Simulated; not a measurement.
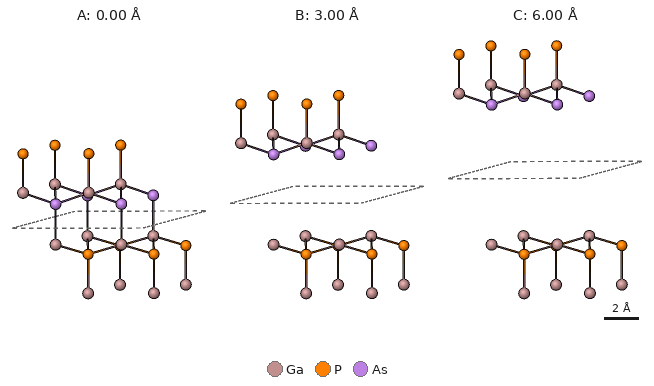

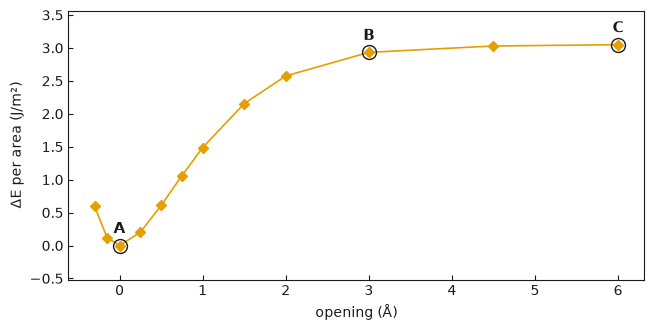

A scan of crystalline Ga2AsP (R3m): the crystal is pulled apart rigidly along the normal of the (0 0 −1) plane of the conventional cell, at a cut between a plane of Ga below and one of As above, 2.45 Å apart. One cut stands in each cell, which starts 19.3 Å high; nothing is relaxed, and the dashed outline marks the cut. The lettered frames are marked on the plot. A ball-and-stick model of the layers on both sides of the cut, seen from the side, nearly along the cut plane.

Theory: DFT r2SCAN, scalar-relativistic, plane waves, PAW. Set-up: plane-wave cutoff 500 eV; k-point mesh 8 × 8 × 2; occupations gaussian; smearing width 0.05 eV; no spin polarisation. Energies (free energies at the smearing named) are counted from the relaxed crystal.

What does the scan show?

At the widest opening, 6.00 Å, the energy has risen by 3.048 J/m², where the curve has levelled off: this is the ideal work of separation, the sum of the two unrelaxed surface energies of a slab 19.3 Å thick. The steepest rise lies between 0.50 Å and 0.75 Å, with a mean traction of about 18 GPa. Pressing the cut together by 0.30 Å costs 0.593 J/m². The band gap on the mesh, 1.46 eV in the reference, closes at 1.50 Å, 2.00 Å, 3.00 Å, 4.50 Å, 6.00 Å.

Cost: 12 of the runs behind this (r2SCAN single point; inputs of 12 atoms) needed 26 to 63 s of wall time each (median 34 s), on 2 threads of Intel Xeon Platinum 8488C (Sapphire Rapids). Launch command: `dft run input.yaml --threads 2 --pin off --max-ram 5120MiB --backend cpu --events-out ev --progress --plain --runs-dir out`. The hosts were shared, so the times are rough. The program was a development build.
